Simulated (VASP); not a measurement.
**A series of single points on Cu3Pd**

System: Cu3Pd (Pm-3m, 4 atoms in the cell).
Method: Kohn-Sham DFT of a periodic cell, PBEsol, VASP PAW PBE potentials, recommended, no spin polarisation (VASP 6.6.1).

The 7 runs differ only in the geometry, by an even scaling of the cell at fixed fractional positions. The structure derives from an entry of the Crystallography Open Database.

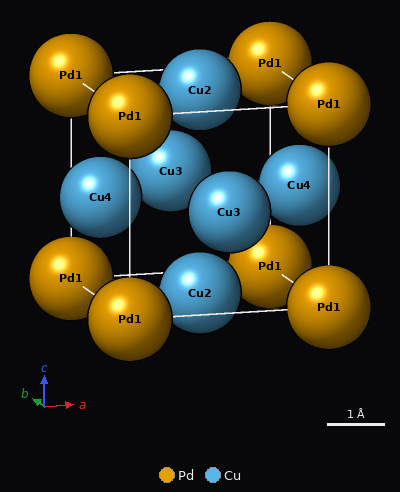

Figure 1. The structure of run 4 (spheres-only view of the cell of the calculation, seen slightly off an axis; atoms are numbered from 1 in the order of the input).

**INCAR of run 4**
```
SYSTEM = Cu3Pd
ALGO = Normal
EDIFF = 1E-7
ENCUT = 520
GGA = PS
ISIF = 2
ISMEAR = -1
LASPH = .True.
LCHARG = .True.
LELF = .True.
LREAL = .False.
LVHAR = .True.
LWAVE = .False.
NBANDS = 30
NELM = 80
PREC = Accurate
SIGMA = 0.05
```

**KPOINTS of run 4**
```
k-points
0
Gamma
  7 7 7
  0 0 0
```

**POSCAR of run 4**
```
Cu3Pd
1.0
    3.6900000000      0.0000000000      0.0000000000
    0.0000000000      3.6900000000      0.0000000000
    0.0000000000      0.0000000000      3.6900000000
Pd Cu
1 3
Direct
    0.0000000000      0.0000000000      0.0000000000
    0.5000000000      0.5000000000      0.0000000000
    0.5000000000      0.0000000000      0.5000000000
    0.0000000000      0.5000000000      0.5000000000
```

Command:
```bash
cat potpaw_PBE.64/Pd/POTCAR potpaw_PBE.64/Cu/POTCAR > POTCAR
mpirun -np 1 vasp_std > vasp.out
```

Run 6 has the same physical settings and fractional positions; its lattice vectors (Å) are:
```
   3.738558    0.000000    0.000000
   0.000000    3.738558    0.000000
   0.000000    0.000000    3.738558
```

**Results, with one run withheld**

```tsv
run	volume per atom (Å³)	free energy per atom, from the lowest run given (meV)	pressure (GPa)
1	11.807	9.25	7.03
2	12.058	1.54	2.83
3	12.310	0.00	−0.88
4	12.561	3.95	−4.17
5	12.812	12.70	−7.06
6	13.063	?	?
7	13.315	42.44	−11.82
```

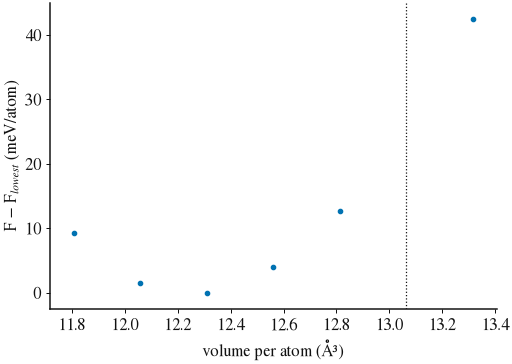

Figure 2. Free energy per atom of the runs given; the dotted line marks run 6.

Estimate the energy of run 6 from the others.

A cubic polynomial in V^(−2/3) (the Birch–Murnaghan form), fitted to the 6 runs given, misses them by at most 0.01 meV per atom. With x = V^(−2/3) − 0.18605 Å⁻², it reads F = 1.7711 − 1796.4 x + 4.1613e+05 x² + 1.3277e+06 x³ (meV per atom). At run 6 it gives 25.67 meV per atom, and the run itself gives 25.71. The slope of the fit gives a pressure −dF/dV of −9.52 GPa there, and the run prints −9.60 GPa. The two needn't agree exactly: the fit is approximate, and the printed stress carries an error of its own. The fit has its minimum at 12.249 Å³ per atom, where V d²F/dV² gives 175 GPa: the bulk modulus at this level, since symmetry fixes the shape and the positions.

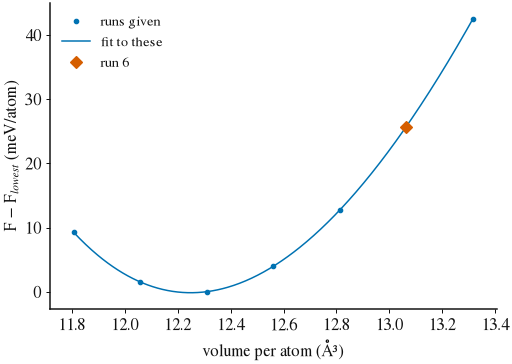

Figure 3. The fit and the withheld run.

**OSZICAR and lines of OUTCAR (run 6)**
```
N       E                     dE             d eps       ncg     rms          rms(c)
DAV:   1     0.341768122497E+03    0.34177E+03   -0.18623E+04  1280   0.222E+03
DAV:   2     0.840245648468E+01   -0.33337E+03   -0.31524E+03  1200   0.396E+02
DAV:   3    -0.221047601825E+02   -0.30507E+02   -0.28482E+02  1320   0.153E+02
DAV:   4    -0.229592650995E+02   -0.85450E+00   -0.85265E+00  1736   0.306E+01
DAV:   5    -0.229786429649E+02   -0.19378E-01   -0.19376E-01  1822   0.337E+00    0.183E+01
DAV:   6    -0.237968821473E+02   -0.81824E+00   -0.43003E+01  1368   0.177E+02    0.149E+01
DAV:   7    -0.193906808697E+02    0.44062E+01   -0.23700E+01  1558   0.934E+01    0.329E+00
DAV:   8    -0.191997122918E+02    0.19097E+00   -0.97033E-01  1662   0.107E+01    0.131E+00
DAV:   9    -0.191853861345E+02    0.14326E-01   -0.14159E-01  1490   0.397E+00    0.722E-01
DAV:  10    -0.191787459933E+02    0.66401E-02   -0.26114E-02  1624   0.199E+00    0.225E-01
DAV:  11    -0.191783534274E+02    0.39257E-03   -0.13378E-03  1994   0.784E-01    0.960E-02
DAV:  12    -0.191783038366E+02    0.49591E-04   -0.27010E-04  1906   0.258E-01    0.296E-02
DAV:  13    -0.191782975147E+02    0.63220E-05   -0.47918E-05  1806   0.107E-01    0.178E-02
DAV:  14    -0.191782938980E+02    0.36167E-05   -0.87949E-06  1582   0.811E-02    0.437E-03
DAV:  15    -0.191782936661E+02    0.23184E-06   -0.20597E-06  1874   0.182E-02    0.132E-03
DAV:  16    -0.191782936677E+02   -0.15661E-08   -0.14952E-07   864   0.743E-03
   1 F= -.19178294E+02 E0= -.19171835E+02  d E =-.129166E-01
[... from OUTCAR:]
  free energy    TOTEN  =       -19.17829367 eV
  energy without entropy =      -19.16537703  energy(sigma->0) =      -19.17183535
 E-fermi :   7.3844     XC(G=0): -12.7922     alpha+bet :-13.8150
  free  energy   TOTEN  =       -19.1782936677 eV
  energy  without entropy=      -19.1653770260  energy(sigma->0) =      -19.17183535
```

Wall time of the runs with 4 atoms in the input: PBEsol single point, 33 s; PBEsol equation of state (6 runs), 32 to 47 s each. They ran on one MPI rank of Intel Xeon Platinum 8259CL (Skylake/Cascade Lake). This isn't a like-for-like benchmark. The hosts were shared with other jobs.
